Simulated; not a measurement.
## Geometry relaxation, with input and output: Ru (part 2 of 2)

Continued. System: Ru (P6/mmm, 3 atoms in the cell). Method: DFT r2SCAN, scalar-relativistic, plane waves, PAW, no spin polarisation; cutoff 500 eV, 12×12×16 k-mesh, Gaussian smearing of 0.1 eV. The structure was made by swapping elements on the sites of another compound; it need not be a known phase. It belongs to a series of runs on one base structure; here: Ti -> Ru on all its sites, cell and atoms relaxed.

Geometry of the input (Å; fractional positions):
```
4.2893  0.0000  0.0000
-2.1447  3.7147  0.0000
0.0000  0.0000  2.6522
Ru 0.0000  0.0000  0.0000
Ru 0.3333  0.6667  0.5000
Ru 0.6667  0.3333  0.5000
```

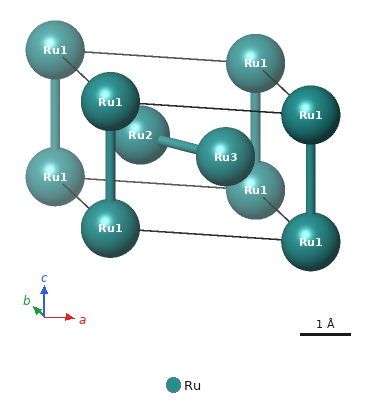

**Figure 1.** The geometry at step 2 of the log (ball-and-stick view of the cell of the calculation, seen slightly off an axis; atoms are numbered from 1 in the order of the input).

**The program's output, continued**
```
SCF iter   1: F=—  HF=-17671.320195 eV  |F-HF|=—  |Δ(HF+E_count)|=         —  Δρ=1.28e-4  dr2=6.56e-6  dr2_τ=1.21e-4  ethr=1.56e-8  ⟨swp⟩=3.0  Hψ=23985  notcnv=0
preconditioner: auto → none  [metal: Δε(μ)=0.002 eV  Ē_g=5.224 eV  σ=0.100 eV  W_gap=0.01  n_scr=8 (ndim 8)  ℏωp=28.2 eV  f_vac=0.000  D(μ)=3.66/eV (n_scr^D=44)]
SCF iter   2: F=—  HF=-17671.320335 eV  |F-HF|=—  |Δ(HF+E_count)|=   1.40e-4  Δρ=2.14e-4  dr2=3.37e-5  dr2_τ=2.44e-6  ethr=1.37e-8  ⟨swp⟩=2.1  Hψ=9112  notcnv=0  recentre
SCF iter   3: F=—  HF=-17671.320333 eV  |F-HF|=—  |Δ(HF+E_count)|=   1.92e-6  Δρ=1.45e-4  dr2=1.60e-5  dr2_τ=1.23e-6  ethr=1.37e-8  ⟨swp⟩=2.0  Hψ=7288  notcnv=0
SCF iter   4: F=—  HF=-17671.320331 eV  |F-HF|=—  |Δ(HF+E_count)|=   1.22e-6  Δρ=4.39e-5  dr2=3.74e-7  dr2_τ=6.72e-8  ethr=1.37e-8  ⟨swp⟩=1.5  Hψ=5160  notcnv=0
SCF iter   5: F=—  HF=-17671.320332 eV  |F-HF|=—  |Δ(HF+E_count)|=   3.64e-7  Δρ=3.57e-5  dr2=5.10e-7  dr2_τ=2.70e-8  ethr=6.25e-10  ⟨swp⟩=5.8  Hψ=21982  notcnv=0
SCF iter   6: F=-17671.320332 eV  HF=-17671.320332 eV  |F-HF|=5.75e-8  |Δ(HF+E_count)|=   1.24e-7  Δρ=1.48e-5  dr2=8.67e-8  dr2_τ=4.53e-9  ethr=6.25e-10  ⟨swp⟩=2.4  Hψ=16898  notcnv=0
SCF 4 converged in 6 iterations: F = -17671.320332 eV  dr2 = 8.67e-8
relax step   4: F+E_penalty+E_count = -17671.32033162 eV  Δ(F+E_penalty+E_count) = -1.134e-4 eV  max|allowed force component| = 4.626e-17 eV/Å  Δτ_max = 0.0000 Å  P = -0.018 GPa  Ω = 41.473 Å³  energy of the carried Pulay correction = +5.718e-4 eV  (6 SCF iters, dr2 threshold 3.00e-7 eV, accepted)
Initial wavefunctions: pseudopotential atomic-orbital guess (no wavefunctions were taken with the density)
iter 1 solved again at ethr=3.25e-8 eV; its pass at ethr=3.10e-3 eV (dr2=1.56e-5 eV) is discarded
SCF iter   1: F=—  HF=-17671.319773 eV  |F-HF|=—  |Δ(HF+E_count)|=         —  Δρ=1.44e-4  dr2=5.01e-7  dr2_τ=3.57e-6  ethr=3.25e-8  ⟨swp⟩=3.4  Hψ=32610  notcnv=0
preconditioner: auto → none  [metal: Δε(μ)=0.002 eV  Ē_g=5.223 eV  σ=0.100 eV  W_gap=0.01  n_scr=8 (ndim 8)  ℏωp=28.2 eV  f_vac=0.000  D(μ)=3.66/eV (n_scr^D=44)]
SCF iter   2: F=—  HF=-17671.319793 eV  |F-HF|=—  |Δ(HF+E_count)|=   1.98e-5  Δρ=7.16e-5  dr2=2.11e-7  dr2_τ=8.09e-7  ethr=1.04e-9  ⟨swp⟩=2.1  Hψ=7072  notcnv=0
SCF iter   3: F=—  HF=-17671.319800 eV  |F-HF|=—  |Δ(HF+E_count)|=   7.33e-6  Δρ=8.26e-5  dr2=5.34e-6  dr2_τ=3.93e-7  ethr=4.39e-10  ⟨swp⟩=2.4  Hψ=8972  notcnv=0  recentre
SCF iter   4: F=—  HF=-17671.319800 eV  |F-HF|=—  |Δ(HF+E_count)|=   3.87e-7  Δρ=8.95e-6  dr2=4.76e-9  dr2_τ=1.23e-8  ethr=4.39e-10  ⟨swp⟩=2.0  Hψ=7347  notcnv=0
SCF iter   5: F=—  HF=-17671.319801 eV  |F-HF|=—  |Δ(HF+E_count)|=   1.17e-7  Δρ=1.35e-6  dr2=1.96e-10  dr2_τ=1.22e-10  ethr=9.92e-12  ⟨swp⟩=2.1  Hψ=8637  notcnv=0
SCF iter   6: F=-17671.319801 eV  HF=-17671.319801 eV  |F-HF|=9.09e-11  |Δ(HF+E_count)|=  8.84e-10  Δρ=3.67e-7  dr2=2.32e-11  dr2_τ=1.16e-11  ethr=1.00e-12  ⟨swp⟩=4.1  Hψ=18031  notcnv=0
SCF 5 converged in 6 iterations: F = -17671.319801 eV  dr2 = 2.32e-11
relax step   5: F+E_penalty+E_count = -17671.31980058 eV  Δ(F+E_penalty+E_count) = +5.310e-4 eV  max|allowed force component| = 2.467e-17 eV/Å  Δτ_max = 0.0000 Å  P = -0.030 GPa  Ω = 41.473 Å³  stress off target by 3.87e-2 GPa  SCF on the basis re-selected at this cell (its energy is not comparable with the rows above)  (6 SCF iters)
basis re-selected at this cell: Δ(F+E_penalty+E_count) = +5.310e-4 eV, ΔP = -0.011 GPa vs the last step (what re-selecting the basis moved, of the pressure what is left beyond the Pulay correction that the steps carried, after the strain that the cell walked since its last selection, with what the two solves' SCF thresholds leave and, on support functions, any second-order correction that the steps lacked; it is no measure of the basis error at this ecutwfc). This SCF's stress stands 3.87e-2 GPa from its target on what of the cell is left free (relax.cell.stress_tol is 1.00e-1 GPa) and its largest allowed force component is 2.47e-17 eV/Å (relax.f_tol is 1.00e-2 eV/Å): within both
SCF converged after 6 iterations
Free energy (F): -17671.319801 eV
Harris-Foulkes:  -17671.319801 eV  (|F-HF|=9.09e-11)
Internal energy: -17671.301493 eV  (E = F + TS)
E sigma→0 (E₀):  -17671.310647 eV
Entropy (-TS):   -0.018308 eV (-6.103 meV/atom)
Fermi energy:    23.073420 eV
--- Per-component energies (eV) ---
  E_band       = -228.114125
  E_kinetic    = 1542.723828
  E_local      = -3854.995306  (includes V_loc(G=0)·N_el)
  E_nonlocal   = 1030.011123
  E_hartree    = 1241.842466
  E_xc         = -552.185636
  E_vxc        = -799.893190  (∫ρ·V_xc dr)
  E_paw        = -10437.201459  (= ΣΔE_a)
  E_vpaw       = -685.936403  (= ΣTr[D̂ρ^β])
  E_aug_tail   = 0.000267  (compensation charges beyond the density's cutoff)
  E_vtau       = 56.290483  (kinetic-family band-sum trace: ∫τ·v_τ [+ j·A + Jᵃ·Aᵃ] dr)
  E_ewald      = -6640.563910
  E_core_change = -0.932867  (= ΣΔE_core)
  E_smearing   = -0.018308  (= −TS)
  E_closure    = 0.000000  (closes the sum)
  Σ components = -17671.319801   (vs F -17671.319801, Δ=0.00e0)
--- Forces (eV/Å), atoms counted from 1 ---
  atom   1  Ru     0.00000000     0.00000000     0.00000000
  atom   2  Ru    -0.00000000     0.00000000     0.00000000
  atom   3  Ru     0.00000000    -0.00000000     0.00000000
  max |Σ_I F_I| component: 2.31e-17 eV/Å
--- Stress (GPa, compression-positive) ---
       -0.038669       0.000000       0.000000
        0.000000      -0.038669       0.000000
        0.000000       0.000000      -0.011655
  P = ⅓ Tr σ = -0.0297 GPa (-0.297 kbar)
--- Band table (eV; the first three rows and the last of 171) ---
  k-point 0: bands = ["-52.4293", "-52.1335", "-52.1205", "-21.9933", "-21.9933", "-21.5492", "-21.5492", "-21.2519", "-20.9759", "-20.9365", "-20.9037", "-20.9037", "14.6905", "16.7259", "19.4440", "19.4440", "19.5080", "19.5080", "19.5753", "20.1355", "20.8245", "20.8245", "21.5648", "21.5648", "21.6637", "21.6637", "24.8202", "24.8202", "32.8941"]
  k-point 1: bands = ["-52.4257", "-52.1319", "-52.1180", "-21.9904", "-21.9904", "-21.5420", "-21.5420", "-21.2751", "-20.9988", "-20.9636", "-20.9065", "-20.9065", "14.8049", "16.8428", "19.2954", "19.2954", "19.3970", "19.3970", "19.7394", "20.2507", "20.7084", "20.7084", "21.6850", "21.6850", "21.7963", "21.7963", "24.7620", "24.7620", "32.9870"]
  k-point 2: bands = ["-52.4155", "-52.1271", "-52.1110", "-21.9818", "-21.9818", "-21.5209", "-21.5209", "-21.3405", "-21.0638", "-21.0406", "-20.9146", "-20.9146", "15.1344", "17.1778", "18.8951", "18.8951", "19.1071", "19.1071", "20.2220", "20.5982", "20.6007", "20.6007", "21.7110", "21.7110", "22.2154", "22.2154", "24.6233", "24.6233", "33.2392"]
  k-point 170: bands = ["-52.1947", "-52.1947", "-52.0919", "-22.1703", "-21.7815", "-21.7815", "-21.4874", "-21.4737", "-21.4737", "-21.2214", "-21.2214", "-20.9037", "16.4038", "18.0047", "18.2125", "18.2125", "18.7826", "18.7826", "19.8898", "19.8898", "20.9233", "20.9233", "22.2142", "24.2515", "24.9801", "25.1568", "25.1568", "26.0182", "29.2477"]
--- Relaxed structure (4 steps of the walk, 4 accepted, 1 SCFs on fresh bases) ---
  F+E_penalty+E_count = -17671.31980058 eV   max|allowed force component| = 2.467e-17 eV/Å   (the final SCF, on the basis selected at the relaxed cell)
  cell:  # Å, volume = 41.4726 Å³
    - [4.23772563365972, 2.8520469214762397e-11, 0.0]
    - [-2.1188628168545596, 3.669978053003566, 0.0]
    - [0.0, 0.0, 2.666645086870692]
  atoms:
    - { symbol: Ru, position: [-1.4811104126105836e-34, 4.302742419642171e-35, 0.0] }
    - { symbol: Ru, position: [0.33333333333333337, 0.6666666666666666, 0.5] }
    - { symbol: Ru, position: [0.6666666666666666, 0.33333333333333326, 0.5] }
```

**Trajectory as extended XYZ (Å, eV, eV/Å), 5 frames, from step=1 to step=5**
```
3
Lattice="4.2893 0.0000 0.0000 -2.1447 3.7147 0.0000 0.0000 0.0000 2.6522" Properties=species:S:1:pos:R:3:forces:R:3 step=1 energy=-17671.29182 pressure_GPa=-6.10
Ru    0.0000    0.0000    0.0000    0.0000   0.0000   0.0000
Ru    0.0000    2.4764    1.3261    0.0000   0.0000   0.0000
Ru    2.1447    1.2382    1.3261    0.0000   0.0000   0.0000
3
Lattice="4.1964 0.0000 0.0000 -2.0982 3.6342 0.0000 0.0000 0.0000 2.6587" Properties=species:S:1:pos:R:3:forces:R:3 step=2 energy=-17671.29658 pressure_GPa=7.83
Ru    0.0000    0.0000    0.0000    0.0000   0.0000   0.0000
Ru    0.0000    2.4228    1.3294    0.0000   0.0000   0.0000
Ru    2.0982    1.2114    1.3294    0.0000   0.0000   0.0000
3
Lattice="4.2400 0.0000 0.0000 -2.1200 3.6720 0.0000 0.0000 0.0000 2.6670" Properties=species:S:1:pos:R:3:forces:R:3 step=3 energy=-17671.32022 pressure_GPa=-0.41
Ru    0.0000    0.0000    0.0000    0.0000   0.0000   0.0000
Ru    0.0000    2.4480    1.3335    0.0000   0.0000   0.0000
Ru    2.1200    1.2240    1.3335    0.0000   0.0000   0.0000
3
Lattice="4.2377 0.0000 0.0000 -2.1189 3.6700 0.0000 0.0000 0.0000 2.6666" Properties=species:S:1:pos:R:3:forces:R:3 step=4 energy=-17671.32033 pressure_GPa=-0.02
Ru    0.0000    0.0000    0.0000    0.0000   0.0000   0.0000
Ru    0.0000    2.4467    1.3333    0.0000   0.0000   0.0000
Ru    2.1189    1.2233    1.3333    0.0000   0.0000   0.0000
3
Lattice="4.2377 0.0000 0.0000 -2.1189 3.6700 0.0000 0.0000 0.0000 2.6666" Properties=species:S:1:pos:R:3:forces:R:3 step=5 energy=-17671.31980 pressure_GPa=-0.03
Ru    0.0000    0.0000    0.0000    0.0000   0.0000   0.0000
Ru    0.0000    2.4467    1.3333    0.0000   0.0000   0.0000
Ru    2.1189    1.2233    1.3333    0.0000   0.0000   0.0000
```

**Results in brief**

```json
{"quantity": "outcome", "value": "converged"}
{"quantity": "space group (tolerance 0.01 Å)", "value": "P6/mmm (191)"}
{"quantity": "electrons treated", "value": "48"}
{"quantity": "free energy", "value": "−17671.3198 eV"}
{"quantity": "Fermi energy", "value": "23.073 eV"}
{"quantity": "gap on the k-point mesh", "value": "none (metallic)"}
{"quantity": "pressure", "value": "−0.03 GPa"}
{"quantity": "final volume", "value": "41.47 Å³"}
{"quantity": "largest force (length of the vector) at the end", "value": "under 0.001 eV/Å"}
{"quantity": "final cell", "value": "a = 4.238 Å, b = 4.238 Å, c = 2.667 Å, α = 90.00°, β = 90.00°, γ = 120.00°"}
{"quantity": "hardware", "value": "1 thread of Intel Xeon (Granite Rapids), 32 GiB of memory available, shared host"}
{"quantity": "wall time", "value": "57 s"}
{"quantity": "peak memory", "value": "0.59 GiB"}
```
